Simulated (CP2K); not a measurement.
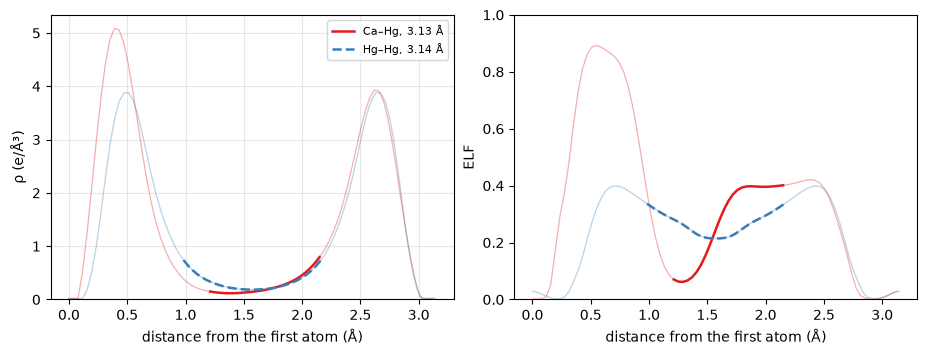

*CaHg₂. Valence electron density and ELF along straight lines between neighbouring atoms. Thin, pale parts lie inside the atomic spheres.*

Space group P-3m1; a structure from a database of computed crystals, not necessarily the ambient phase.

Theory: Kohn-Sham DFT of a periodic cell, PBE, GTH-PBE with UZH-TZVP basis (CP2K).

The density is the valence pseudo-density of a pseudopotential calculation; it isn't the true density close to the nuclei.

```
CELL_PARAMETERS angstrom
5.40581 0.00000 0.00000
-2.70290 4.68157 0.00000
0.00000 0.00000 3.58987
ATOMIC_POSITIONS crystal
Hg 0.33333 0.66667 0.05317
Hg 0.66667 0.33333 0.94683
Ca 0.00000 0.00000 0.00000
```

**What can be read from the curves?**

Ca–Hg (3.13 Å): the density is about 0.14 e/Å³ at the midpoint, with its minimum of 0.12 e/Å³ about 1.4 Å from Ca; the ELF is about 0.25 at the midpoint: no localised pair shows between them.
Hg–Hg (3.14 Å): ρ at the midpoint is about 0.18 e/Å³; the ELF is about 0.20 at the midpoint (no shared electron pair shows on this line).

Time and hardware: the PBE single point behind this (3 atoms in its input) took 82 s of wall time on one thread of AMD EPYC 7R43 (Zen 3). The command was `OMP_NUM_THREADS=1 cp2k.psmp -i cahg2_scf.inp -o cahg2_scf.out`. The host was shared with other jobs, which can slow a run.
